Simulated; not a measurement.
**ZrSe₂: geometry relaxation (part 1 of 2)**

System: ZrSe₂ (slab, 6 atoms in the cell).
Method: DFT PBE+D3(BJ), scalar-relativistic, plane waves, PAW, no spin polarisation.

The structure derives from an entry of the Crystallography Open Database. Figures and captions count atoms from 1; the log counts them from 0 in places.

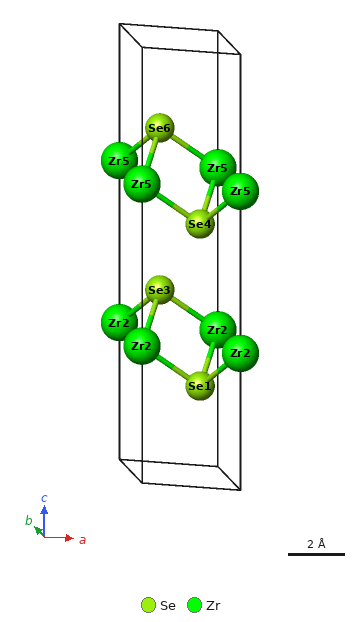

*The structure as given in the input (ball-and-stick view of the cell of the calculation, with the vacuum cut short, seen slightly off an axis; atoms are numbered from 1 in the order of the input).*

### Summary

```json
{"quantity": "outcome", "value": "converged"}
{"quantity": "electrons treated", "value": "88"}
{"quantity": "free energy", "value": "−30254.0735 eV"}
{"quantity": "vacuum level above the Fermi level, top face", "value": "5.36 eV"}
{"quantity": "vacuum level above the Fermi level, bottom face", "value": "5.36 eV"}
{"quantity": "Fermi energy", "value": "−5.356 eV"}
{"quantity": "gap on the k-point mesh", "value": "0.27 eV"}
{"quantity": "final volume", "value": "540.29 Å³"}
{"quantity": "vacuum level above the Fermi level (upper face)", "value": "5.36 eV"}
{"quantity": "largest force (length of the vector) at the end", "value": "0.002 eV/Å"}
{"quantity": "hardware", "value": "4 threads of Intel Xeon @ 2.70GHz, 189 GiB of memory available, shared host"}
{"quantity": "wall time", "value": "1.9 min (CPU time 7.3 min)"}
{"quantity": "peak memory", "value": "1.3 GiB"}
```

### The input
```yaml
crystal:
  lattice:
    - [3.7361353443, 0.0, 0.0]
    - [-1.8680676721, 3.2355881201, 0.0]
    - [0.0, 0.0, 44.4653039474]
  atoms:
    - { symbol: Se, position: [0.6666666667, 0.3333333333, 0.3961813914] }
    - { symbol: Zr, position: [0.0, 0.0, 0.4321222645] }
    - { symbol: Se, position: [0.3333333333, 0.6666666667, 0.4680631376] }
    - { symbol: Se, position: [0.6666666667, 0.3333333333, 0.5319368624] }
    - { symbol: Zr, position: [0.0, 0.0, 0.5678777355] }
    - { symbol: Se, position: [0.3333333333, 0.6666666667, 0.6038186086] }
  periodic: [true, true, false]
basis:
  ecutwfc: 420
kpoints:
  mp_grid: { grid: [12, 12, 1] }
hamiltonian:
  xc: pbe
  dispersion: d3bj
scf:
  occupations: { method: gaussian, width: 0.01 }
output:
  forces: true
  stress: true
  eigenvalues: true
  write_density: true
  write_potential: true
  elf: true
  volumetric_format: npy
relax:
  adjacent_minimum: "off"
  f_tol: 0.005
  max_steps: 80
  cell: { stress_2d_tol: 0.02 }
```

Launched with:
```bash
dft run input.yaml --threads 4 --pin off --max-ram 10240MiB --backend cpu --events-out ev --progress --plain --runs-dir out
```

### Output
```
Engine: dft, x86_64-unknown-linux-gnu
Pseudopotentials: kind: paw
Pseudopotential: Se, paw, valence charge 16, recommended cutoff 420 eV (normal), Se.paw
Pseudopotential: Zr, paw, valence charge 12, recommended cutoff 420 eV (normal), Zr.paw
Functional definition: PBE
  parameter kappa = 0.804
  parameter beta = 0.06672455060314922
  exchange = pbe_x(kappa = kappa, mu = beta*pi^2/3)
  correlation = pbe_c(beta = beta)
Crystal: 6 atoms, lattice volume = 537.523 Å³
Basis set: ecut = 420 eV, 10565 PW (Γ), exchange–correlation on 50×50×600 points (8 copies of the dense FFT grid, shifted against one another)
Bands: 53, of which v1, the nominal top of the filled ones, is band 44 counted from 1 (43 counted from 0)
Symmetry: 12 space group operations
Space group: P-3m1 (ITA 164), of the structure as read, at distance tolerance 8.1e-5 Å
k-points: 19 of 144
Non-local potential: Se, projectors of the file, l = 0: 2, l = 1: 2, l = 2: 3, l = 3: 1
Non-local potential: Zr, projectors of the file, l = 0: 3, l = 1: 2, l = 2: 2, l = 3: 2
PAW form: soft (Blöchl's): semilocal exchange-correlation on the pseudo side does not see the compensation charge
PAW one-centre angular grid: Se, 590 points (default); XC on 64 Gauss nodes
PAW one-centre angular grid: Zr, 590 points (default); XC on 64 Gauss nodes
Initial density: superposition of atomic densities (neutral atoms: chi_scale 0, normalization atom), corrected by the library's trained network
Initial wavefunctions: pseudopotential atomic-orbital guess
Functional: x = pbe(κ = 0.804, μ = 0.2195149727645171), c = pbe(β = 0.06672455060314922)
SCF iter   1: F=—  HF=-30254.087298 eV  |F-HF|=—  |Δ(HF+E_count)|=         —  Δρ=8.39e-4  dr2=2.73e-2  ethr=1.77e-3  ⟨swp⟩=11.1  Hψ=4655  notcnv=0
preconditioner: auto → Resta (q_TF=auto, 2.018 Å⁻¹)  ε∞=2.4  [insulator: Δε(μ)=0.245 eV  Ē_g=7.726 eV  σ=0.010 eV  W_gap=1.00  n_scr=70 (ndim 8)  ℏωp=9.1 eV  f_vac=0.715  D(μ)=0.00/eV (n_scr^D=0)  ε∞_Penn≈2.4  vacuum switching on, ρ_ref=4.3e-3 e/Å³]
SCF iter   2: F=—  HF=-30254.075703 eV  |F-HF|=—  |Δ(HF+E_count)|=   1.16e-2  Δρ=8.99e-4  dr2=4.13e-2  ethr=3.11e-5  ⟨swp⟩=4.4  Hψ=2848  notcnv=0  defer=57
SCF iter   3: F=—  HF=-30254.071812 eV  |F-HF|=—  |Δ(HF+E_count)|=   3.89e-3  Δρ=2.61e-4  dr2=4.15e-4  ethr=3.11e-5  ⟨swp⟩=2.5  Hψ=1276  notcnv=0  defer=57
SCF iter   4: F=—  HF=-30254.072388 eV  |F-HF|=—  |Δ(HF+E_count)|=   5.76e-4  Δρ=7.58e-5  dr2=4.19e-5  ethr=4.72e-7  ⟨swp⟩=3.3  Hψ=1784  notcnv=0  defer=57
SCF iter   5: F=—  HF=-30254.072360 eV  |F-HF|=—  |Δ(HF+E_count)|=   2.87e-5  Δρ=3.64e-5  dr2=1.72e-5  ethr=4.76e-8  ⟨swp⟩=3.3  Hψ=1893  notcnv=0  defer=57
SCF iter   6: F=—  HF=-30254.072362 eV  |F-HF|=—  |Δ(HF+E_count)|=   2.71e-6  Δρ=1.92e-5  dr2=6.01e-6  ethr=1.95e-8  ⟨swp⟩=2.9  Hψ=1428  notcnv=0  defer=57
SCF iter   7: F=—  HF=-30254.072361 eV  |F-HF|=—  |Δ(HF+E_count)|=   9.84e-7  Δρ=6.27e-6  dr2=5.06e-7  ethr=6.83e-9  ⟨swp⟩=2.7  Hψ=1318  notcnv=0  defer=57
SCF iter   8: F=-30254.072361 eV  HF=-30254.072361 eV  |F-HF|=8.45e-9  |Δ(HF+E_count)|=   8.61e-9  Δρ=2.32e-6  dr2=9.45e-8  ethr=1.14e-10  ⟨swp⟩=24.7  Hψ=9432  notcnv=0
SCF 1 converged in 8 iterations: F = -30254.072361 eV  dr2 = 9.45e-8
  greatest PAW one-centre occupation: 1.000 electrons in one spin orbital (limit 2), on the Se atom at site 3 (counted from 0), in its partial waves of l = 2
relax step   1: F+E_penalty+E_count = -30254.07236145 eV  Δ(F+E_penalty+E_count) = +0.000e0 eV  max|allowed force component| = 3.739e-2 eV/Å  Δτ_max = 0.0000 Å  P = +0.512 N/m  Ω = 537.523 Å³  fix = [c, alpha, beta]  reactions: c +0.000 N/m  (8 SCF iters, dr2 threshold 1.00e-7 eV, accepted)
Crystal: 6 atoms, lattice volume = 541.548 Å³
Basis set: ecut = 420 eV, 10637 PW (Γ), exchange–correlation on 50×50×600 points (8 copies of the dense FFT grid, shifted against one another)
Initial density: handed on by an earlier stage of this run
Initial wavefunctions: those handed on with the density
iter 1 solved again at ethr=2.77e-5 eV; its pass at ethr=3.10e-3 eV (dr2=2.44e-2 eV) is discarded
SCF iter   1: F=—  HF=-30254.073226 eV  |F-HF|=—  |Δ(HF+E_count)|=         —  Δρ=1.81e-3  dr2=2.35e-2  ethr=2.77e-5  ⟨swp⟩=3.9  Hψ=4715  notcnv=0  defer=1
preconditioner: auto → Resta (q_TF=auto, 2.015 Å⁻¹)  ε∞=2.4  [insulator: Δε(μ)=0.293 eV  Ē_g=7.687 eV  σ=0.010 eV  W_gap=1.00  n_scr=70 (ndim 8)  ℏωp=9.0 eV  f_vac=0.713  D(μ)=0.00/eV (n_scr^D=0)  ε∞_Penn≈2.4  vacuum switching on, ρ_ref=4.3e-3 e/Å³]
SCF iter   2: F=—  HF=-30254.073208 eV  |F-HF|=—  |Δ(HF+E_count)|=   1.74e-5  Δρ=9.67e-4  dr2=2.20e-2  ethr=2.67e-5  ⟨swp⟩=4.1  Hψ=1749  notcnv=0  defer=1
SCF iter   3: F=—  HF=-30254.071516 eV  |F-HF|=—  |Δ(HF+E_count)|=   1.69e-3  Δρ=7.71e-4  dr2=5.19e-3  ethr=2.50e-5  ⟨swp⟩=3.8  Hψ=1720  notcnv=0
SCF iter   4: F=—  HF=-30254.071329 eV  |F-HF|=—  |Δ(HF+E_count)|=   1.87e-4  Δρ=3.10e-4  dr2=7.28e-4  ethr=5.90e-6  ⟨swp⟩=3.1  Hψ=1667  notcnv=0
SCF iter   5: F=—  HF=-30254.071253 eV  |F-HF|=—  |Δ(HF+E_count)|=   7.56e-5  Δρ=8.70e-5  dr2=3.01e-5  ethr=8.27e-7  ⟨swp⟩=3.0  Hψ=1698  notcnv=0
SCF iter   6: F=—  HF=-30254.071200 eV  |F-HF|=—  |Δ(HF+E_count)|=   5.32e-5  Δρ=2.42e-5  dr2=1.65e-6  ethr=3.42e-8  ⟨swp⟩=3.0  Hψ=1953  notcnv=0
SCF iter   7: F=—  HF=-30254.071202 eV  |F-HF|=—  |Δ(HF+E_count)|=   1.62e-6  Δρ=5.20e-6  dr2=2.50e-7  ethr=1.88e-9  ⟨swp⟩=3.0  Hψ=2106  notcnv=0
iter 8 did not close the SCF: its close was put off until two iterations running show no level that it waits for move by more than its bar (scf_convergence_deferred on its scf_iter line)
SCF iter   8: F=-30254.071202 eV  HF=-30254.071202 eV  |F-HF|=1.95e-8  |Δ(HF+E_count)|=   8.90e-8  Δρ=1.62e-6  dr2=1.76e-8  ethr=2.02e-10  ⟨swp⟩=16.4  Hψ=9248  notcnv=0
iter 9 did not close the SCF: its close was put off until two iterations running show no level that it waits for move by more than its bar (scf_convergence_deferred on its scf_iter line)
SCF iter   9: F=-30254.071202 eV  HF=-30254.071202 eV  |F-HF|=8.31e-9  |Δ(HF+E_count)|=   1.90e-8  Δρ=4.56e-7  dr2=1.67e-9  ethr=2.00e-11  ⟨swp⟩=8.2  Hψ=6579  notcnv=0
SCF iter  10: F=-30254.071202 eV  HF=-30254.071202 eV  |F-HF|=9.02e-10  |Δ(HF+E_count)|=   8.36e-9  Δρ=9.84e-8  dr2=8.11e-11  ethr=1.90e-12  ⟨swp⟩=7.8  Hψ=6367  notcnv=0
SCF 2 converged in 10 iterations: F = -30254.071202 eV  dr2 = 8.11e-11
relax step   2: F+E_penalty+E_count = -30254.07120165 eV  Δ(F+E_penalty+E_count) = +1.160e-3 eV  max|allowed force component| = 3.875e-2 eV/Å  Δτ_max = 0.0516 Å  P = -0.253 N/m  Ω = 541.548 Å³  energy of the carried Pulay correction = -1.159e-4 eV  fix = [c, alpha, beta]  (10 SCF iters, dr2 threshold 1.77e-7 eV, rejected (line search))
Crystal: 6 atoms, lattice volume = 541.397 Å³
iter 1 solved again at ethr=2.20e-5 eV; its pass at ethr=3.10e-3 eV (dr2=1.94e-2 eV) is discarded
SCF iter   1: F=—  HF=-30254.074303 eV  |F-HF|=—  |Δ(HF+E_count)|=         —  Δρ=1.86e-3  dr2=1.93e-2  ethr=2.20e-5  ⟨swp⟩=3.8  Hψ=4658  notcnv=0
preconditioner: auto → Resta (q_TF=auto, 2.016 Å⁻¹)  ε∞=2.4  [insulator: Δε(μ)=0.277 eV  Ē_g=7.681 eV  σ=0.010 eV  W_gap=1.00  n_scr=70 (ndim 8)  ℏωp=9.0 eV  f_vac=0.715  D(μ)=0.00/eV (n_scr^D=0)  ε∞_Penn≈2.4  vacuum switching on, ρ_ref=4.3e-3 e/Å³]
SCF iter   2: F=—  HF=-30254.074353 eV  |F-HF|=—  |Δ(HF+E_count)|=   5.02e-5  Δρ=9.48e-4  dr2=1.73e-2  ethr=2.20e-5  ⟨swp⟩=3.8  Hψ=1718  notcnv=0
SCF iter   3: F=—  HF=-30254.073393 eV  |F-HF|=—  |Δ(HF+E_count)|=   9.61e-4  Δρ=7.84e-4  dr2=7.02e-3  ethr=1.97e-5  ⟨swp⟩=3.9  Hψ=1774  notcnv=0
SCF iter   4: F=—  HF=-30254.073033 eV  |F-HF|=—  |Δ(HF+E_count)|=   3.60e-4  Δρ=3.10e-4  dr2=8.28e-4  ethr=7.97e-6  ⟨swp⟩=2.9  Hψ=1547  notcnv=0
SCF iter   5: F=—  HF=-30254.073005 eV  |F-HF|=—  |Δ(HF+E_count)|=   2.75e-5  Δρ=9.31e-5  dr2=1.40e-4  ethr=9.40e-7  ⟨swp⟩=2.1  Hψ=1453  notcnv=0
SCF iter   6: F=—  HF=-30254.072995 eV  |F-HF|=—  |Δ(HF+E_count)|=   1.05e-5  Δρ=2.39e-5  dr2=1.29e-5  ethr=1.59e-7  ⟨swp⟩=2.2  Hψ=1452  notcnv=0
SCF iter   7: F=—  HF=-30254.072959 eV  |F-HF|=—  |Δ(HF+E_count)|=   3.53e-5  Δρ=4.44e-6  dr2=4.60e-7  ethr=1.47e-8  ⟨swp⟩=3.0  Hψ=1529  notcnv=0
SCF iter   8: F=—  HF=-30254.072929 eV  |F-HF|=—  |Δ(HF+E_count)|=   3.04e-5  Δρ=1.78e-6  dr2=3.57e-8  ethr=5.23e-10  ⟨swp⟩=3.4  Hψ=1986  notcnv=0
SCF iter   9: F=—  HF=-30254.072929 eV  |F-HF|=—  |Δ(HF+E_count)|=   3.51e-8  Δρ=5.63e-7  dr2=2.68e-9  ethr=4.06e-11  ⟨swp⟩=3.1  Hψ=2092  notcnv=0
SCF iter  10: F=—  HF=-30254.072929 eV  |F-HF|=—  |Δ(HF+E_count)|=   3.83e-9  Δρ=3.05e-7  dr2=8.26e-10  ethr=3.04e-12  ⟨swp⟩=3.2  Hψ=2199  notcnv=0
SCF iter  11: F=—  HF=-30254.072929 eV  |F-HF|=—  |Δ(HF+E_count)|=  5.97e-10  Δρ=7.27e-8  dr2=6.07e-11  ethr=1.00e-12  ⟨swp⟩=2.9  Hψ=2002  notcnv=0
SCF iter  12: F=—  HF=-30254.072929 eV  |F-HF|=—  |Δ(HF+E_count)|=  8.55e-10  Δρ=1.32e-8  dr2=3.73e-12  ethr=1.00e-12  ⟨swp⟩=1.8  Hψ=1196  notcnv=0
SCF iter  13: F=-30254.072929 eV  HF=-30254.072929 eV  |F-HF|=1.38e-10  |Δ(HF+E_count)|=  4.73e-11  Δρ=2.77e-9  dr2=7.29e-14  ethr=1.00e-12  ⟨swp⟩=9.6  Hψ=5357  notcnv=0
SCF 3 converged in 13 iterations: F = -30254.072929 eV  dr2 = 7.29e-14
relax step   3: F+E_penalty+E_count = -30254.07292918 eV  Δ(F+E_penalty+E_count) = -5.677e-4 eV  max|allowed force component| = 3.096e-2 eV/Å  Δτ_max = 0.0034 Å  P = -0.272 N/m  Ω = 541.397 Å³  energy of the carried Pulay correction = -1.116e-4 eV  fix = [c, alpha, beta]  reactions: c -0.000 N/m  (13 SCF iters, accepted)
Crystal: 6 atoms, lattice volume = 541.395 Å³
iter 1 solved again at ethr=8.55e-7 eV; its pass at ethr=3.10e-3 eV (dr2=7.52e-4 eV) is discarded
SCF iter   1: F=—  HF=-30254.072836 eV  |F-HF|=—  |Δ(HF+E_count)|=         —  Δρ=2.18e-4  dr2=7.41e-4  ethr=8.55e-7  ⟨swp⟩=3.2  Hψ=4308  notcnv=0
preconditioner: auto → Resta (q_TF=auto, 2.016 Å⁻¹)  ε∞=2.4  [insulator: Δε(μ)=0.291 eV  Ē_g=7.695 eV  σ=0.010 eV  W_gap=1.00  n_scr=70 (ndim 8)  ℏωp=9.0 eV  f_vac=0.715  D(μ)=0.00/eV (n_scr^D=0)  ε∞_Penn≈2.4  vacuum switching on, ρ_ref=4.3e-3 e/Å³]
SCF iter   2: F=—  HF=-30254.072738 eV  |F-HF|=—  |Δ(HF+E_count)|=   9.80e-5  Δρ=1.40e-4  dr2=2.17e-4  ethr=8.42e-7  ⟨swp⟩=3.0  Hψ=1697  notcnv=0
SCF iter   3: F=—  HF=-30254.072715 eV  |F-HF|=—  |Δ(HF+E_count)|=   2.36e-5  Δρ=6.40e-5  dr2=2.68e-5  ethr=2.46e-7  ⟨swp⟩=2.9  Hψ=1504  notcnv=0
SCF iter   4: F=—  HF=-30254.072633 eV  |F-HF|=—  |Δ(HF+E_count)|=   8.18e-5  Δρ=3.51e-5  dr2=3.87e-5  ethr=3.04e-8  ⟨swp⟩=3.0  Hψ=1537  notcnv=0
SCF iter   5: F=—  HF=-30254.072630 eV  |F-HF|=—  |Δ(HF+E_count)|=   3.22e-6  Δρ=9.70e-6  dr2=7.34e-7  ethr=3.04e-8  ⟨swp⟩=2.9  Hψ=1421  notcnv=0
SCF iter   6: F=—  HF=-30254.072629 eV  |F-HF|=—  |Δ(HF+E_count)|=   1.00e-7  Δρ=3.12e-6  dr2=8.27e-8  ethr=8.34e-10  ⟨swp⟩=3.7  Hψ=2126  notcnv=0
SCF iter   7: F=-30254.072630 eV  HF=-30254.072630 eV  |F-HF|=4.95e-9  |Δ(HF+E_count)|=   5.54e-8  Δρ=5.96e-7  dr2=4.28e-9  ethr=6.81e-11  ⟨swp⟩=15.1  Hψ=8199  notcnv=0
SCF 4 converged in 7 iterations: F = -30254.072630 eV  dr2 = 4.28e-9
relax step   4: F+E_penalty+E_count = -30254.07262952 eV  Δ(F+E_penalty+E_count) = +2.997e-4 eV  max|allowed force component| = 5.290e-2 eV/Å  Δτ_max = 0.0096 Å  P = +0.068 N/m  Ω = 541.395 Å³  energy of the carried Pulay correction = -1.115e-4 eV  fix = [c, alpha, beta]  (7 SCF iters, dr2 threshold 5.99e-8 eV, rejected (line search))
Crystal: 6 atoms, lattice volume = 540.631 Å³
iter 1 solved again at ethr=3.07e-7 eV; its pass at ethr=3.10e-3 eV (dr2=2.70e-4 eV) is discarded
SCF iter   1: F=—  HF=-30254.073418 eV  |F-HF|=—  |Δ(HF+E_count)|=         —  Δρ=1.44e-4  dr2=2.51e-4  ethr=3.07e-7  ⟨swp⟩=3.5  Hψ=4611  notcnv=0
preconditioner: auto → Resta (q_TF=auto, 2.016 Å⁻¹)  ε∞=2.4  [insulator: Δε(μ)=0.277 eV  Ē_g=7.696 eV  σ=0.010 eV  W_gap=1.00  n_scr=70 (ndim 8)  ℏωp=9.0 eV  f_vac=0.715  D(μ)=0.00/eV (n_scr^D=0)  ε∞_Penn≈2.4  vacuum switching on, ρ_ref=4.3e-3 e/Å³]
SCF iter   2: F=—  HF=-30254.073387 eV  |F-HF|=—  |Δ(HF+E_count)|=   3.11e-5  Δρ=8.34e-5  dr2=1.12e-4  ethr=2.85e-7  ⟨swp⟩=2.6  Hψ=1450  notcnv=0
SCF iter   3: F=—  HF=-30254.073373 eV  |F-HF|=—  |Δ(HF+E_count)|=   1.42e-5  Δρ=4.99e-5  dr2=2.69e-5  ethr=1.27e-7  ⟨swp⟩=2.9  Hψ=1418  notcnv=0
SCF iter   4: F=—  HF=-30254.073328 eV  |F-HF|=—  |Δ(HF+E_count)|=   4.48e-5  Δρ=2.71e-5  dr2=1.73e-5  ethr=3.05e-8  ⟨swp⟩=2.9  Hψ=1509  notcnv=0
SCF iter   5: F=—  HF=-30254.073328 eV  |F-HF|=—  |Δ(HF+E_count)|=   3.88e-8  Δρ=7.34e-6  dr2=4.50e-7  ethr=1.96e-8  ⟨swp⟩=2.5  Hψ=1304  notcnv=0
SCF iter   6: F=—  HF=-30254.073298 eV  |F-HF|=—  |Δ(HF+E_count)|=   3.03e-5  Δρ=2.49e-6  dr2=3.10e-8  ethr=5.12e-10  ⟨swp⟩=3.7  Hψ=2153  notcnv=0
SCF iter   7: F=—  HF=-30254.073298 eV  |F-HF|=—  |Δ(HF+E_count)|=   5.19e-8  Δρ=5.10e-7  dr2=1.30e-9  ethr=3.52e-11  ⟨swp⟩=4.0  Hψ=2287  notcnv=0
SCF iter   8: F=—  HF=-30254.073298 eV  |F-HF|=—  |Δ(HF+E_count)|=   2.69e-9  Δρ=2.13e-7  dr2=2.06e-10  ethr=1.48e-12  ⟨swp⟩=3.0  Hψ=2158  notcnv=0
SCF iter   9: F=—  HF=-30254.073298 eV  |F-HF|=—  |Δ(HF+E_count)|=   2.08e-9  Δρ=6.85e-8  dr2=3.74e-11  ethr=1.00e-12  ⟨swp⟩=2.1  Hψ=1290  notcnv=0
SCF iter  10: F=-30254.073298 eV  HF=-30254.073298 eV  |F-HF|=2.62e-10  |Δ(HF+E_count)|=  9.31e-10  Δρ=1.05e-8  dr2=6.15e-13  ethr=1.00e-12  ⟨swp⟩=9.5  Hψ=6313  notcnv=0
the search or the solves at the SCF's close seem to have found levels that the self-consistency loop had missed (the run counts 2). By its estimate they hold under 1e-12 electrons; where the run keeps them, the occupations were computed again with them
SCF 5 converged in 10 iterations: F = -30254.073298 eV  dr2 = 6.15e-13
relax step   5: F+E_penalty+E_count = -30254.07329805 eV  Δ(F+E_penalty+E_count) = -3.689e-4 eV  max|allowed force component| = 5.777e-3 eV/Å  Δτ_max = 0.0047 Å  P = -0.048 N/m  Ω = 540.631 Å³  energy of the carried Pulay correction = -8.961e-5 eV  fix = [c, alpha, beta]  reactions: c -0.000 N/m  (10 SCF iters, accepted)
Crystal: 6 atoms, lattice volume = 540.294 Å³
iter 1 solved again at ethr=6.30e-7 eV; its pass at ethr=3.10e-3 eV (dr2=5.54e-4 eV) is discarded
SCF iter   1: F=—  HF=-30254.073485 eV  |F-HF|=—  |Δ(HF+E_count)|=         —  Δρ=3.25e-4  dr2=5.26e-4  ethr=6.30e-7  ⟨swp⟩=3.0  Hψ=4525  notcnv=0
preconditioner: auto → Resta (q_TF=auto, 2.016 Å⁻¹)  ε∞=2.4  [insulator: Δε(μ)=0.270 eV  Ē_g=7.693 eV  σ=0.010 eV  W_gap=1.00  n_scr=70 (ndim 8)  ℏωp=9.0 eV  f_vac=0.715  D(μ)=0.00/eV (n_scr^D=0)  ε∞_Penn≈2.4  vacuum switching on, ρ_ref=4.3e-3 e/Å³]
SCF iter   2: F=—  HF=-30254.073482 eV  |F-HF|=—  |Δ(HF+E_count)|=   3.71e-6  Δρ=1.64e-4  dr2=4.41e-4  ethr=5.98e-7  ⟨swp⟩=2.9  Hψ=1442  notcnv=0
SCF iter   3: F=—  HF=-30254.073465 eV  |F-HF|=—  |Δ(HF+E_count)|=   1.70e-5  Δρ=1.36e-4  dr2=2.62e-4  ethr=5.01e-7  ⟨swp⟩=2.9  Hψ=1669  notcnv=0
SCF iter   4: F=—  HF=-30254.073447 eV  |F-HF|=—  |Δ(HF+E_count)|=   1.80e-5  Δρ=2.24e-5  dr2=1.74e-6  ethr=2.97e-7  ⟨swp⟩=2.5  Hψ=1392  notcnv=0
SCF iter   5: F=—  HF=-30254.073374 eV  |F-HF|=—  |Δ(HF+E_count)|=   7.27e-5  Δρ=8.97e-6  dr2=2.05e-6  ethr=1.98e-9  ⟨swp⟩=3.9  Hψ=1924  notcnv=0
SCF iter   6: F=—  HF=-30254.073374 eV  |F-HF|=—  |Δ(HF+E_count)|=   1.20e-7  Δρ=3.66e-6  dr2=3.65e-7  ethr=1.98e-9  ⟨swp⟩=2.2  Hψ=1120  notcnv=0
SCF iter   7: F=—  HF=-30254.073374 eV  |F-HF|=—  |Δ(HF+E_count)|=   1.82e-8  Δρ=1.00e-6  dr2=2.99e-8  ethr=4.15e-10  ⟨swp⟩=2.6  Hψ=1356  notcnv=0
SCF iter   8: F=—  HF=-30254.073374 eV  |F-HF|=—  |Δ(HF+E_count)|=   5.69e-9  Δρ=4.18e-7  dr2=3.69e-9  ethr=3.40e-11  ⟨swp⟩=2.5  Hψ=1499  notcnv=0
SCF iter   9: F=-30254.073374 eV  HF=-30254.073374 eV  |F-HF|=1.14e-9  |Δ(HF+E_count)|=   3.88e-9  Δρ=6.39e-8  dr2=8.60e-11  ethr=2.37e-12  ⟨swp⟩=11.2  Hψ=6865  notcnv=0
SCF 6 converged in 9 iterations: F = -30254.073374 eV  dr2 = 8.60e-11
relax step   6: F+E_penalty+E_count = -30254.07337389 eV  Δ(F+E_penalty+E_count) = -7.584e-5 eV  max|allowed force component| = 1.543e-3 eV/Å  Δτ_max = 0.0092 Å  P = -0.012 N/m  Ω = 540.294 Å³  energy of the carried Pulay correction = -7.990e-5 eV  fix = [c, alpha, beta]  reactions: c -0.000 N/m  (9 SCF iters, dr2 threshold 2.09e-9 eV, accepted)
Basis set: ecut = 420 eV, 10637 PW (Γ), exchange–correlation on 54×54×600 points (8 copies of the dense FFT grid, shifted against one another)
Initial wavefunctions: pseudopotential atomic-orbital guess (no wavefunctions were taken with the density)
iter 1 solved again at ethr=1.21e-6 eV; its pass at ethr=3.10e-3 eV (dr2=1.06e-3 eV) is discarded
```
